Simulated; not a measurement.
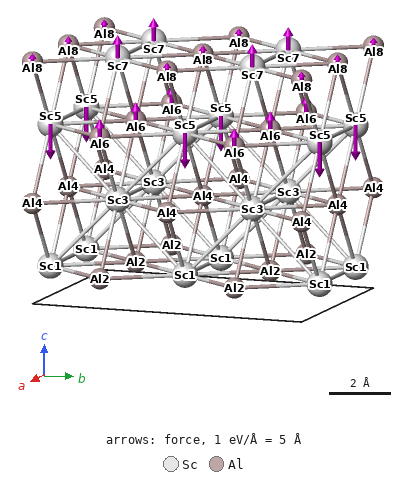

Starting geometry of a slab of composition ScAl (cut from the Pm-3m phase) with the computed forces as purple arrows. The picture is a ball-and-stick view of the 2 × 2 repeat of the cell, outlined in the plane, without the vacuum, seen slightly off an axis.

Case: clean slab, lower half held. The slab is the (1 1 0) face of ScAl. 4 atoms are held fixed.

Method: DFT PBE, scalar-relativistic, plane waves, PAW.

Input file:
```yaml
crystal:
  lattice:
    - [3.3790994156, 0.0, 0.0]
    - [0.0, 4.7787682221, 0.0]
    - [0.0, 0.0, 24.1681523332]
  atoms:
    - { symbol: Sc, position: [0.5, 0.0, 0.3517025167] }
    - { symbol: Al, position: [0.0, 0.5, 0.3517025167] }
    - { symbol: Sc, position: [0.5, 0.5, 0.4505675056] }
    - { symbol: Al, position: [0.0, 0.0, 0.4505675056] }
    - { symbol: Sc, position: [0.5, 0.0, 0.5494324944] }
    - { symbol: Al, position: [0.0, 0.5, 0.5494324944] }
    - { symbol: Sc, position: [0.5, 0.5, 0.6482974833] }
    - { symbol: Al, position: [0.0, 0.0, 0.6482974833] }
basis:
  ecutwfc: 420
kpoints:
  mp_grid: { grid: [9, 6, 1] }
hamiltonian:
  xc: pbe
scf:
  occupations: { method: gaussian, width: 0.1 }
output:
  forces: true
  eigenvalues: true
  write_density: true
  write_potential: true
  elf: true
  volumetric_format: npy
relax:
  adjacent_minimum: "off"
  f_tol: 0.03
  max_steps: 70
  constraints: [{ sites: [0, 1, 2, 3] }]
efield:
  axis: 3
  dipole_correction: true
  ramp_width: 0.04
```

Run as
```bash
dft run input.yaml --threads 1 --pin off --max-ram 2560MiB --backend cpu --events-out ev --progress --plain --runs-dir out
```

What follows when this structure is relaxed?

Answer. It isn't relaxed: the largest force vector, on Sc5, is 0.24 eV/Å. The final displacements follow the starting forces only in part (cosine between the two patterns 0.77). The largest move is that of Sc7, 0.13 Å along the normal (+c). Largest moves by element: Sc 0.13 Å, Al 0.11 Å. The cell stays as it was. Near-neighbour distances that change, for instance: Sc5–Sc7 3.379 → 3.507 Å, Sc3–Al6 2.926 → 3.014 Å, Al4–Sc5 2.926 → 2.886 Å, Sc3–Sc5 3.379 → 3.344 Å. Bond angles that change, for instance: Sc7–Al8–Sc7 180.0° → 173.8°, Sc5–Al8–Sc7 70.5° → 73.3°, Sc5–Al8–Sc7 109.5° → 112.1°. The energy falls by 21.6 meV per cell of the calculation in 3 geometry steps. The largest force component left free by the constraints goes from 0.24 to 0.0025 eV/Å.

Run time: a run of the PBE relaxation behind this (8 atoms in its input) took 96 s (wall time) on one thread of Intel Xeon Platinum 8488C (Sapphire Rapids), with a peak memory of 0.65 GiB. The host was shared, so the time is rough. The program was a development build.
